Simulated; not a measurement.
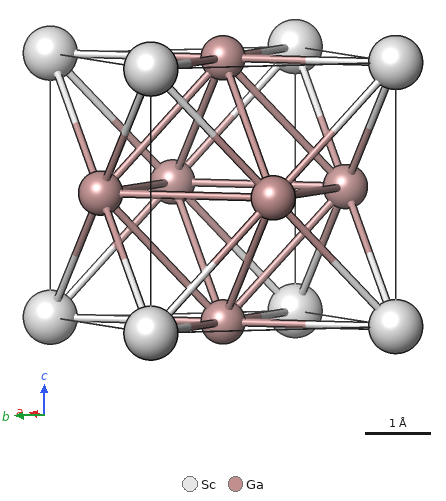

Normal modes of a crystal of ScGa₃, at the zone centre. A ball-and-stick model of the cell of the calculation, seen from a free direction.

Level of theory: DFT PBE, scalar-relativistic, plane waves, PAW. Settings: plane-wave cutoff 420 eV; k-point mesh 12 × 12 × 12; occupations fermi dirac; smearing width 0.15 eV; no spin polarisation.

The frequencies depend somewhat on the k-mesh and the smearing.

**List the optical modes.**

The calculation's cell holds 4 atoms, so there are 9 optical modes, in 3 levels. The optical modes span 2T₁u + T₂u. No level is unstable.

```json
{"level": "1", "symmetry": "T₁u", "frequency (cm⁻¹)": "124", "activity": "infrared-active"}
{"level": "2", "symmetry": "T₂u", "frequency (cm⁻¹)": "127", "activity": "silent"}
{"level": "3", "symmetry": "T₁u", "frequency (cm⁻¹)": "238", "activity": "infrared-active"}
```

In this calculation the crystal has no gap, so free carriers would screen its infrared response.

The modes drawn as arrows (one member of each degenerate set):

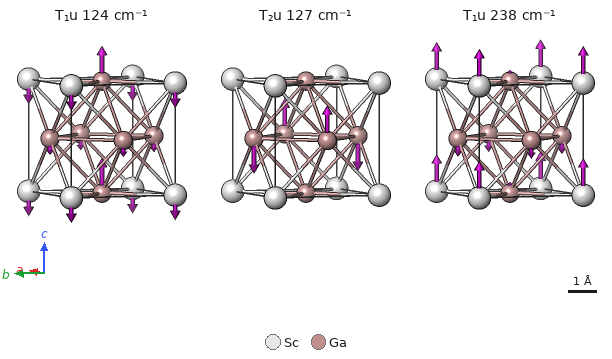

The PBE phonon run behind this took 33 min on one thread of AMD EPYC 7R43 (Zen 3), with a peak memory of 1.8 GiB. The command was `dft run input.yaml --threads 1 --pin off --max-ram 2560MiB --backend cpu --events-out ev --progress --plain --runs-dir out`. The host was shared, so the time is rough. The program was a development build.
